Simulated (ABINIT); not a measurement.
## Run report: TiB₂, geometry relaxation (part 3 of 3)

TiB₂ (3 atoms in the cell); Kohn-Sham DFT of a periodic cell, LDA, PseudoDojo NC SR LDA v0.4.1 standard, no spin polarisation (ABINIT 10.8.3); cutoff 1142.88 eV, 8×8×6 k-mesh, fermi-dirac of 0.05 eV. The structure derives from an entry of the Crystallography Open Database.

Geometry of the input (Å; fractional positions):
```
3.0292  0.0000  0.0000
-1.5146  2.6234  0.0000
0.0000  0.0000  3.2284
Ti 0.0000  0.0000  0.0000
B  0.6667  0.3333  0.5000
B  0.3333  0.6667  0.5000
```

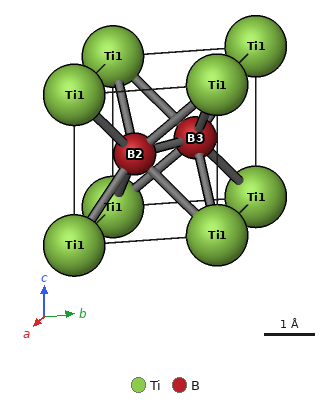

**Figure 1.** The geometry at step 3 of the log (ball-and-stick view of the cell of the calculation, seen slightly off an axis; atoms are numbered from 1 in the order of the input).

What the program printed, continued
```
 At SCF step    9       vres2   =  7.35E-15 < tolvrs=  1.00E-12 =>converged.

 Cartesian components of stress tensor (hartree/bohr^3)
  sigma(1 1)= -4.57946154E-07  sigma(3 2)=  0.00000000E+00
  sigma(2 2)= -4.57945656E-07  sigma(3 1)=  0.00000000E+00
  sigma(3 3)= -4.26118431E-07  sigma(2 1)=  1.40620601E-13

--- !ResultsGS
iteration_state: {dtset: 1, itime: 5, icycle: 1, }
comment   : Summary of ground state results
lattice_vectors:
- [  5.6577300,   0.0000000,   0.0000000, ]
- [ -2.8288650,   4.8997379,   0.0000000, ]
- [  0.0000000,   0.0000000,   5.9720772, ]
lattice_lengths: [   5.65773,    5.65773,    5.97208, ]
lattice_angles: [ 90.000,  90.000, 120.000, ] # degrees, (23, 13, 12)
lattice_volume:   1.6555430E+02
convergence: {deltae:  7.674E-13, res2:  7.345E-15, residm:  9.390E-05, diffor: null, }
etotal    :  -6.53888839E+01
entropy   :   0.00000000E+00
fermie    :   4.48213991E-01
cartesian_stress_tensor: # hartree/bohr^3
- [ -4.57946154E-07,   1.40620601E-13,   0.00000000E+00, ]
- [  1.40620601E-13,  -4.57945656E-07,   0.00000000E+00, ]
- [  0.00000000E+00,   0.00000000E+00,  -4.26118431E-07, ]
pressure_GPa:   1.3161E-02
xred      :
- [  1.3991E-29,   2.9257E-29,   0.0000E+00, Ti]
- [  6.6667E-01,   3.3333E-01,   5.0000E-01,  B]
- [  3.3333E-01,   6.6667E-01,   5.0000E-01,  B]
cartesian_forces: # hartree/bohr
- [ -0.00000000E+00,  -1.83182943E-29,  -0.00000000E+00, ]
- [ -4.75923245E-29,   9.15914713E-30,  -0.00000000E+00, ]
- [  4.75923245E-29,   9.15914713E-30,  -0.00000000E+00, ]
force_length_stats: {min:   1.83182943E-29, max:   4.84656510E-29, mean:   3.84165321E-29, }
...

 Integrated electronic density in atomic spheres:
 ------------------------------------------------
 Atom  Sphere_radius  Integrated_density
    1        2.00000          9.64029456
    2        2.00000          2.88975408
    3        2.00000          2.88975408

---OUTPUT-----------------------------------------------------------------------

 Cartesian coordinates (xcart) [bohr]
 -3.60829098272317E-30  1.43351552723714E-28  0.00000000000000E+00
  2.82886500058015E+00  1.63324596956643E+00  2.98603857974474E+00
 -3.29450107514988E-11  3.26649193913286E+00  2.98603857974474E+00
 Reduced coordinates (xred)
  1.39907288890230E-29  2.92569838213588E-29  0.00000000000000E+00
  6.66666666666667E-01  3.33333333333333E-01  5.00000000000000E-01
  3.33333333333333E-01  6.66666666666667E-01  5.00000000000000E-01
 Cartesian forces (fcart) [Ha/bohr]; max,rms= 4.75923E-29 2.36488E-29 (free atoms)
 -0.00000000000000E+00 -1.83182942525266E-29 -0.00000000000000E+00
 -4.75923245292104E-29  9.15914712578330E-30 -0.00000000000000E+00
  4.75923245292104E-29  9.15914712674330E-30 -0.00000000000000E+00
 Gradient of E wrt nuclear positions in reduced coordinates (gred)
  0.00000000000000E+00  8.97548407718129E-29  0.00000000000000E+00
  2.69264522315439E-28 -1.79509681543626E-28 -0.00000000000000E+00
 -2.69264522315439E-28  8.97548407718129E-29 -0.00000000000000E+00
 Scale of Primitive Cell (acell) [bohr]
  5.65773000119324E+00  5.65773000114224E+00  5.97207715948949E+00
 Real space primitive translations (rprimd) [bohr]
  5.65773000119324E+00  0.00000000000000E+00  0.00000000000000E+00
 -2.82886500064604E+00  4.89973790869929E+00  0.00000000000000E+00
  0.00000000000000E+00  0.00000000000000E+00  5.97207715948949E+00
 Unitary Cell Volume (ucvol) [Bohr^3]=  1.65554304916219E+02
 Angles (23,13,12)= [degrees]
  9.00000000000000E+01  9.00000000000000E+01  1.20000000000876E+02
 Lengths [Bohr]
  5.65773000119324E+00  5.65773000114224E+00  5.97207715948949E+00
 Stress tensor in cartesian coordinates (strten) [Ha/bohr^3]
 -4.57946153643862E-07  1.40620601479603E-13  0.00000000000000E+00
  1.40620601479603E-13 -4.57945656118230E-07  0.00000000000000E+00
  0.00000000000000E+00  0.00000000000000E+00 -4.26118431120365E-07
 Total energy (etotal) [Ha]= -6.53888839360843E+01

 Difference of energy with previous step (new-old):
           Absolute (Ha)=-2.99560E-06
           Relative     =-4.58121E-08

--- Iteration: ( 6/50) Internal Cycle: (1/1)
--------------------------------------------------------------------------------

---SELF-CONSISTENT-FIELD CONVERGENCE--------------------------------------------

--- !BeginCycle
iteration_state: {dtset: 1, itime: 6, icycle: 1, }
solver: {iscf: 7, nstep: 80, nline: 4, wfoptalg: 0, }
tolerances: {tolvrs: 1.00E-12, }
...

     iter   Etot(hartree)      deltaE(h)  residm     vres2
 ETOT  1  -65.388883851271    -6.539E+01 9.255E-05 6.908E-04
 ETOT  2  -65.388883753128     9.814E-08 8.904E-05 1.472E-03
 ETOT  3  -65.388883937732    -1.846E-07 6.911E-05 7.925E-08
 ETOT  4  -65.388883937842    -1.106E-10 8.637E-05 3.346E-09
 ETOT  5  -65.388883937843    -1.108E-12 6.693E-05 1.377E-09
 ETOT  6  -65.388883937843     4.121E-13 8.268E-05 3.192E-11
 ETOT  7  -65.388883937842     6.963E-13 6.426E-05 1.001E-11
 ETOT  8  -65.388883937844    -1.521E-12 7.861E-05 2.910E-13

 At SCF step    8       vres2   =  2.91E-13 < tolvrs=  1.00E-12 =>converged.

 Cartesian components of stress tensor (hartree/bohr^3)
  sigma(1 1)= -1.58612599E-08  sigma(3 2)=  0.00000000E+00
  sigma(2 2)= -1.58607624E-08  sigma(3 1)=  0.00000000E+00
  sigma(3 3)= -2.40786355E-08  sigma(2 1)=  1.40616563E-13

--- !ResultsGS
iteration_state: {dtset: 1, itime: 6, icycle: 1, }
comment   : Summary of ground state results
lattice_vectors:
- [  5.6578103,   0.0000000,   0.0000000, ]
- [ -2.8289052,   4.8998075,   0.0000000, ]
- [  0.0000000,   0.0000000,   5.9721778, ]
lattice_lengths: [   5.65781,    5.65781,    5.97218, ]
lattice_angles: [ 90.000,  90.000, 120.000, ] # degrees, (23, 13, 12)
lattice_volume:   1.6556179E+02
convergence: {deltae: -1.521E-12, res2:  2.910E-13, residm:  7.861E-05, diffor: null, }
etotal    :  -6.53888839E+01
entropy   :   0.00000000E+00
fermie    :   4.48191957E-01
cartesian_stress_tensor: # hartree/bohr^3
- [ -1.58612599E-08,   1.40616563E-13,   0.00000000E+00, ]
- [  1.40616563E-13,  -1.58607624E-08,   0.00000000E+00, ]
- [  0.00000000E+00,   0.00000000E+00,  -2.40786355E-08, ]
pressure_GPa:   5.4724E-04
xred      :
- [  1.2148E-29,   2.5572E-29,   0.0000E+00, Ti]
- [  6.6667E-01,   3.3333E-01,   5.0000E-01,  B]
- [  3.3333E-01,   6.6667E-01,   5.0000E-01,  B]
cartesian_forces: # hartree/bohr
- [ -1.58638830E-29,  -9.15901713E-30,  -0.00000000E+00, ]
- [  5.55235906E-29,   1.69441817E-28,  -0.00000000E+00, ]
- [ -3.96597076E-29,  -1.60282800E-28,  -0.00000000E+00, ]
force_length_stats: {min:   1.83180343E-29, max:   1.78307034E-28, mean:   1.20580533E-28, }
...

 Integrated electronic density in atomic spheres:
 ------------------------------------------------
 Atom  Sphere_radius  Integrated_density
    1        2.00000          9.64032945
    2        2.00000          2.88976340
    3        2.00000          2.88976340

---OUTPUT-----------------------------------------------------------------------

 Cartesian coordinates (xcart) [bohr]
 -3.61046975082526E-30  1.25296149776614E-28  0.00000000000000E+00
  2.82890515033575E+00  1.63326915003864E+00  2.98608887918696E+00
 -3.29461209760092E-11  3.26653830007727E+00  2.98608887918696E+00
 Reduced coordinates (xred)
  1.21476847757026E-29  2.55716476723284E-29  0.00000000000000E+00
  6.66666666666667E-01  3.33333333333333E-01  5.00000000000000E-01
  3.33333333333333E-01  6.66666666666667E-01  5.00000000000000E-01
 Cartesian forces (fcart) [Ha/bohr]; max,rms= 1.69442E-28 8.12352E-29 (free atoms)
 -1.58638830221362E-29 -9.15901713354652E-30 -0.00000000000000E+00
  5.55235905774768E-29  1.69441816968210E-28 -0.00000000000000E+00
 -3.96597075553406E-29 -1.60282799834664E-28 -0.00000000000000E+00
 Gradient of E wrt nuclear positions in reduced coordinates (gred)
  8.97548407718129E-29  2.15054755759407E-44  0.00000000000000E+00
 -3.14141942701345E-28 -6.73161305788597E-28 -0.00000000000000E+00
  2.24387101929532E-28  6.73161305788597E-28  0.00000000000000E+00
 Scale of Primitive Cell (acell) [bohr]
  5.65781030070445E+00  5.65781030065345E+00  5.97217775837392E+00
 Real space primitive translations (rprimd) [bohr]
  5.65781030070445E+00  0.00000000000000E+00  0.00000000000000E+00
 -2.82890515040165E+00  4.89980745011591E+00  0.00000000000000E+00
  0.00000000000000E+00  0.00000000000000E+00  5.97217775837392E+00
 Unitary Cell Volume (ucvol) [Bohr^3]=  1.65561793156476E+02
 Angles (23,13,12)= [degrees]
  9.00000000000000E+01  9.00000000000000E+01  1.20000000000876E+02
 Lengths [Bohr]
  5.65781030070445E+00  5.65781030065345E+00  5.97217775837392E+00
 Stress tensor in cartesian coordinates (strten) [Ha/bohr^3]
 -1.58612599304719E-08  1.40616562786584E-13  0.00000000000000E+00
  1.40616562786584E-13 -1.58607624360652E-08  0.00000000000000E+00
  0.00000000000000E+00  0.00000000000000E+00 -2.40786355108075E-08
 Total energy (etotal) [Ha]= -6.53888839378437E+01

 Difference of energy with previous step (new-old):
           Absolute (Ha)=-1.75945E-09
           Relative     =-2.69074E-11

 At Broyd/MD step   6, gradients are converged :
  max grad (force/stress) = 2.4079E-06 < tolmxf= 2.0000E-05 ha/bohr (free atoms)

================================================================================

 ----iterations are completed or convergence reached----

 Mean square residual over all n,k,spin=   15.582E-08; max=  78.612E-06
 reduced coordinates (array xred) for    3 atoms
       0.000000000000      0.000000000000      0.000000000000
       0.666666666667      0.333333333333      0.500000000000
       0.333333333333      0.666666666667      0.500000000000
 rms dE/dt=  3.4762E-28; max dE/dt=  6.7316E-28; dE/dt below (all hartree)
    1       0.000000000000      0.000000000000      0.000000000000
    2      -0.000000000000     -0.000000000000      0.000000000000
    3       0.000000000000      0.000000000000      0.000000000000

 cartesian coordinates (angstrom) at end:
    1     -0.00000000000000     0.00000000000000     0.00000000000000
    2      1.49699213634823     0.86428881288502     1.58017018352461
    3     -0.00000000001743     1.72857762577003     1.58017018352461

 cartesian forces (hartree/bohr) at end:
    1     -0.00000000000000    -0.00000000000000    -0.00000000000000
    2      0.00000000000000     0.00000000000000    -0.00000000000000
    3     -0.00000000000000    -0.00000000000000    -0.00000000000000
 frms,max,avg= 8.1235198E-29 1.6944182E-28   0.000E+00  0.000E+00  0.000E+00 h/b

 cartesian forces (eV/Angstrom) at end:
    1     -0.00000000000000    -0.00000000000000    -0.00000000000000
    2      0.00000000000000     0.00000000000000    -0.00000000000000
    3     -0.00000000000000    -0.00000000000000    -0.00000000000000
 frms,max,avg= 4.1772819E-27 8.7130486E-27   0.000E+00  0.000E+00  0.000E+00 e/A
 length scales=  5.657810300704  5.657810300653  5.972177758374 bohr
              =  2.993984272714  2.993984272687  3.160340367049 angstroms
 Fermi (or HOMO) energy (hartree) =   0.44819   Average Vxc (hartree)=  -0.48764
 Eigenvalues (hartree) for nkpt=  40  k points:
 kpt#   1, nband= 13, wtk=  0.00260, kpt=  0.0000  0.0000  0.0000 (reduced coord)
  -1.62067   -0.76361   -0.75131   -0.75131   -0.05257    0.34412    0.34412    0.36462
   0.36560    0.51996    0.51996    0.58947    0.58947
      occupation numbers for kpt#   1
   2.00000    2.00000    2.00000    2.00000    2.00000    2.00000    2.00000    2.00000
   2.00000    0.00000    0.00000    0.00000    0.00000
 prteigrs : prtvol=0 or 1, do not print more k-points.

--- !EnergyTerms
iteration_state     : {dtset: 1, itime: 6, icycle: 1, }
comment             : Components of total free energy in Hartree
kinetic             :  2.78344812547935E+01
hartree             :  1.18333408675275E+01
xc                  : -1.12537474499726E+01
Ewald energy        : -5.20790243437500E+01
psp_core            :  2.30825159830007E+00
local_psp           : -4.44221666422865E+01
non_local_psp       :  3.90019258417299E-01
internal            : -6.53888454569706E+01
'-kT*entropy'       : -3.84808730837045E-05
total_energy        : -6.53888839378437E+01
total_energy_eV     : -1.77932217702629E+03
band_energy         : -5.34051727356914E+00
...

 Cartesian components of stress tensor (hartree/bohr^3)
  sigma(1 1)= -1.58612599E-08  sigma(3 2)=  0.00000000E+00
  sigma(2 2)= -1.58607624E-08  sigma(3 1)=  0.00000000E+00
  sigma(3 3)= -2.40786355E-08  sigma(2 1)=  1.40616563E-13

-Cartesian components of stress tensor (GPa)         [Pressure=  5.4724E-04 GPa]
- sigma(1 1)= -4.66654378E-04  sigma(3 2)=  0.00000000E+00
- sigma(2 2)= -4.66639742E-04  sigma(3 1)=  0.00000000E+00
- sigma(3 3)= -7.08417915E-04  sigma(2 1)=  4.13708211E-09

== END DATASET(S) ==============================================================
================================================================================

 -outvars: echo values of variables after computation  --------
            acell      5.6578103007E+00  5.6578103007E+00  5.9721777584E+00 Bohr
           etotal     -6.5388883938E+01
            fcart     -1.5863883022E-29 -9.1590171335E-30 -0.0000000000E+00
                       5.5523590577E-29  1.6944181697E-28 -0.0000000000E+00
                      -3.9659707555E-29 -1.6028279983E-28 -0.0000000000E+00
            rprim      1.0000000000E+00  0.0000000000E+00  0.0000000000E+00
                      -5.0000000001E-01  8.6602540378E-01  0.0000000000E+00
                       0.0000000000E+00  0.0000000000E+00  1.0000000000E+00
           strten     -1.5861259930E-08 -1.5860762436E-08 -2.4078635511E-08
                       0.0000000000E+00  0.0000000000E+00  1.4061656279E-13
           xangst     -1.9105783115E-30  6.6303867031E-29  0.0000000000E+00
                       1.4969921363E+00  8.6428881289E-01  1.5801701835E+00
                      -1.7434336396E-11  1.7285776258E+00  1.5801701835E+00
             xred      1.2147684776E-29  2.5571647672E-29  0.0000000000E+00
                       6.6666666667E-01  3.3333333333E-01  5.0000000000E-01
                       3.3333333333E-01  6.6666666667E-01  5.0000000000E-01
 Calculation completed.
```

Trajectory as extended XYZ (Å, eV, eV/Å), 6 frames, from step=0 to step=5
```
3
Lattice="3.0292 0.0000 0.0000 -1.5146 2.6234 0.0000 0.0000 0.0000 3.2284" Properties=species:S:1:pos:R:3:forces:R:3 step=0 energy=-1779.28062
Ti    0.0000    0.0000    0.0000    0.0000   0.0000   0.0000
B     1.5146    0.8745    1.6142    0.0000   0.0000   0.0000
B     0.0000    1.7489    1.6142    0.0000   0.0000   0.0000
3
Lattice="2.9965 0.0000 0.0000 -1.4982 2.5950 0.0000 0.0000 0.0000 3.1877" Properties=species:S:1:pos:R:3:forces:R:3 step=1 energy=-1779.31895
Ti    0.0000    0.0000    0.0000    0.0000   0.0000   0.0000
B     1.4982    0.8650    1.5938    0.0000   0.0000   0.0000
B     0.0000    1.7300    1.5938    0.0000   0.0000   0.0000
3
Lattice="2.9899 0.0000 0.0000 -1.4949 2.5893 0.0000 0.0000 0.0000 3.1683" Properties=species:S:1:pos:R:3:forces:R:3 step=2 energy=-1779.32182
Ti    0.0000    0.0000    0.0000    0.0000   0.0000   0.0000
B     1.4949    0.8631    1.5841    0.0000   0.0000   0.0000
B     0.0000    1.7262    1.5841    0.0000   0.0000   0.0000
3
Lattice="2.9917 0.0000 0.0000 -1.4959 2.5909 0.0000 0.0000 0.0000 3.1634" Properties=species:S:1:pos:R:3:forces:R:3 step=3 energy=-1779.32209
Ti    0.0000    0.0000    0.0000    0.0000   0.0000   0.0000
B     1.4959    0.8636    1.5817    0.0000   0.0000   0.0000
B     0.0000    1.7273    1.5817    0.0000   0.0000   0.0000
3
Lattice="2.9939 0.0000 0.0000 -1.4970 2.5928 0.0000 0.0000 0.0000 3.1603" Properties=species:S:1:pos:R:3:forces:R:3 step=4 energy=-1779.32218
Ti    0.0000    0.0000    0.0000    0.0000   0.0000   0.0000
B     1.4970    0.8643    1.5801    0.0000   0.0000   0.0000
B     0.0000    1.7286    1.5801    0.0000   0.0000   0.0000
3
Lattice="2.9940 0.0000 0.0000 -1.4970 2.5929 0.0000 0.0000 0.0000 3.1603" Properties=species:S:1:pos:R:3:forces:R:3 step=5 energy=-1779.32218
Ti    0.0000    0.0000    0.0000    0.0000   0.0000   0.0000
B     1.4970    0.8643    1.5802    0.0000   0.0000   0.0000
B     0.0000    1.7286    1.5802    0.0000   0.0000   0.0000
```

Summary

```json
{"quantity": "outcome", "value": "converged"}
{"quantity": "space group (tolerance 0.01 Å)", "value": "P6/mmm (191)"}
{"quantity": "electrons treated", "value": "18"}
{"quantity": "free energy", "value": "−1779.3222 eV"}
{"quantity": "Fermi energy", "value": "12.196 eV"}
{"quantity": "gap on the k-point mesh", "value": "none (metallic)"}
{"quantity": "pressure", "value": "0.00 GPa"}
{"quantity": "final volume", "value": "24.53 Å³"}
{"quantity": "largest force (length of the vector) at the end", "value": "under 0.001 eV/Å"}
{"quantity": "final cell", "value": "a = 2.994 Å, b = 2.994 Å, c = 3.160 Å, α = 90.00°, β = 90.00°, γ = 120.00°"}
{"quantity": "hardware", "value": "4 threads of Intel Xeon @ 2.50GHz (Skylake/Cascade Lake), 32 GiB of memory available, shared host"}
{"quantity": "wall time", "value": "88 s (CPU time 5.8 min)"}
{"quantity": "peak memory", "value": "0.28 GiB"}
```
